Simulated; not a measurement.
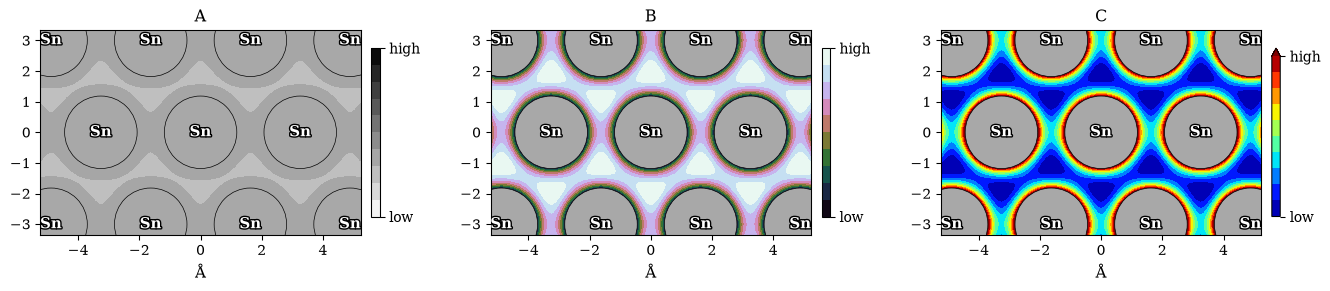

Sn: 3 fields on the (011) plane of the conventional cell, with unlabelled colour scales. Grey discs cover the atomic cores.

Space group I4/mmm.

Computed with an electronic-structure code, DFT PBE+D3(BJ), scalar-relativistic, plane waves, PAW.

### Which field does each panel show? The fields are: electron localisation function, electrostatic potential energy of an electron and valence pseudo-density.

Panel A: electron localisation function. Panel B: electrostatic potential energy of an electron (low next to the atoms, rising into the space between them). Panel C: valence pseudo-density. From the grid: Sn–Sn (3.26 Å): the density is about 0.17 e/Å³ at the midpoint; the ELF is about 0.35 at the midpoint.

Cost: a run of the PBE+D3(BJ) cell relaxation behind this took 2.8 s of wall time on 4 threads of AMD EPYC 9R14 (Zen 4), with a peak memory of 0.53 GiB. The host was shared with other jobs. The program was a development build.
